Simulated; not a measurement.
# Run report: FeCo, single-point calculation

FeCo (Pm-3m, 2 atoms in the cell), set up with DFT, PBEsol, plane waves, PAW.

The structure derives from an entry of the Crystallography Open Database.

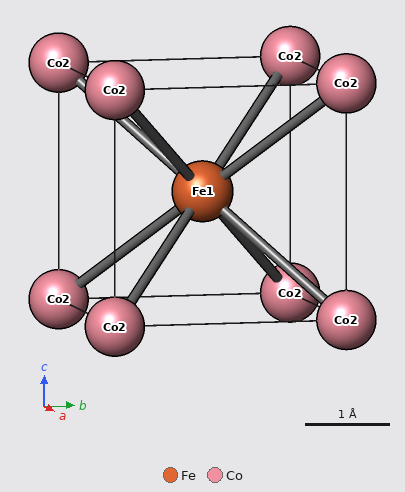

*The structure (ball-and-stick view of the cell of the calculation, seen slightly off an axis; atoms are numbered from 1 in the order of the input).*

Near neighbours in the crystal (not all of them lie inside the picture): Fe has 8 Co at 2.46 Å; Co has 8 Fe at 2.46 Å.

The input
```yaml
crystal:
  lattice:
    - [2.8448778431, 0.0, 0.0]
    - [0.0, 2.8448778431, 0.0]
    - [0.0, 0.0, 2.8448778431]
  atoms:
    - { symbol: Fe, position: [0.5, 0.5, 0.5], spin: 3.09 }
    - { symbol: Co, position: [0.0, 0.0, 0.0], spin: 2.02 }
basis:
  ecutwfc: "40 Ry/bohr"
kpoints:
  mp_grid: { grid: [14, 14, 14] }
hamiltonian:
  xc: pbesol
scf:
  occupations: { method: gaussian, width: 0.1 }
  max_iter: 75
output:
  forces: true
  eigenvalues: true
  stress: true
magnetization:
  spin_polarized: true
```

Launched with:
```bash
dft run input.yaml --threads 1 --pin off --max-ram 2560MiB --backend cpu --events-out ev --progress --plain --runs-dir out
```

Log
```
Error: YAML parse error: error: line 10 column 12: unknown unit factor `Ry/bohr`
  --> <input>:10:12
   |
 8 |     - { symbol: Co, position: [0.0, 0.0, 0.0], spin: 2.02 }
 9 | basis:
10 |   ecutwfc: "40 Ry/bohr"
   |            ^ unknown unit factor `Ry/bohr`
11 | kpoints:
12 |   mp_grid: { grid: [14, 14, 14] }
   |
```

Outcome

| quantity | value |
| --- | --- |
| outcome | refused by the program |
| space group (tolerance 0.01 Å) | Pm-3m (221) |
| hardware | 1 thread of Intel Xeon (Granite Rapids), 32 GiB of memory available, shared host |

Diagnosis

A setting was made wrong on purpose: a cutoff in the wrong unit (`basis.ecutwfc`). The program refused the input: “YAML parse error: error: line 10 column 12: unknown unit factor `Ry/bohr` --> <input>:10:12 | 8 | - { symbol: Co, position: [0.0, 0.0, 0.0], spin: 2.02 } 9 | basis: 10 | ecutwfc: "40 Ry/bohr" | ^ unknown unit factor `Ry/bohr` 11 | kpoints: 12 | mp_grid: { grid: [14, 14, 14] } |”

Run time: the run behind this (2 atoms in its input) lasted 0.02 s of wall time on one thread of Intel Xeon 6975P-C (Granite Rapids). The machine was shared, and the program was a development build.
